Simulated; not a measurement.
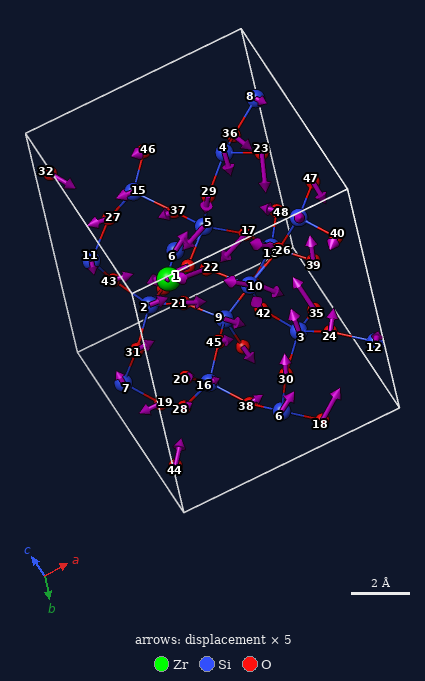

A relaxation of a defect cell of composition ZrSi$_{15}$O$_{32}$ (cell charge −1). The starting structure is drawn; purple arrows show the displacements, magnified 5 times.

The picture is a ball-and-stick view of the cell of the calculation, seen from a free direction.

Case: Zr on a Si site (a), charge -1, atoms relaxed at the host's cell.

These are results of an electronic-structure code, DFT PBE, scalar-relativistic, plane waves, PAW, not measurements. (plane-wave cutoff 420 eV; k-point mesh 2 × 2 × 2; occupations gaussian; smearing width 0.01 eV; mesh shifted by (0.5, 0.5, 0.5); collinear spin; atoms relaxed in a fixed cell; force threshold 0.025 eV/Å; at most 45 steps)

Which element moves most?

Answer. Oxygen: up to 0.36 Å, against 0.24 Å for silicon.

What happened in the run?

Answer. The largest moves, 0.36 Å, are those of O atoms. Largest moves by element: O 0.36 Å, Si 0.24 Å, Zr 0.03 Å. The cell doesn't change. Some distances before and after: O–Zr 1.947 → 2.017 Å, O–Si 1.621 → 1.603 Å, O–Si 1.642 → 1.657 Å, O–Si 1.625 → 1.639 Å. Among the angles between lasting bonds that change: O–Zr–O 111.7° → 130.8°, O–Zr–O 112.5° → 125.2°, Si–O–Si 156.0° → 146.5°. After 16 accepted moves (17 points after the start) the energy has fallen by 0.188 eV per cell of the calculation. The largest force component goes from 0.36 to 0.014 eV/Å. 1 step only repeated the SCF at the same geometry. The forces were under the threshold at step 10 (counted from 0), but the run went on from there. Cost: 19 min on 4 threads of Arm Neoverse V1, on a shared host, peak memory 2.9 GiB.

Limits of the set-up: the cell is charged, on a uniform background, and energies carry no finite-size correction.
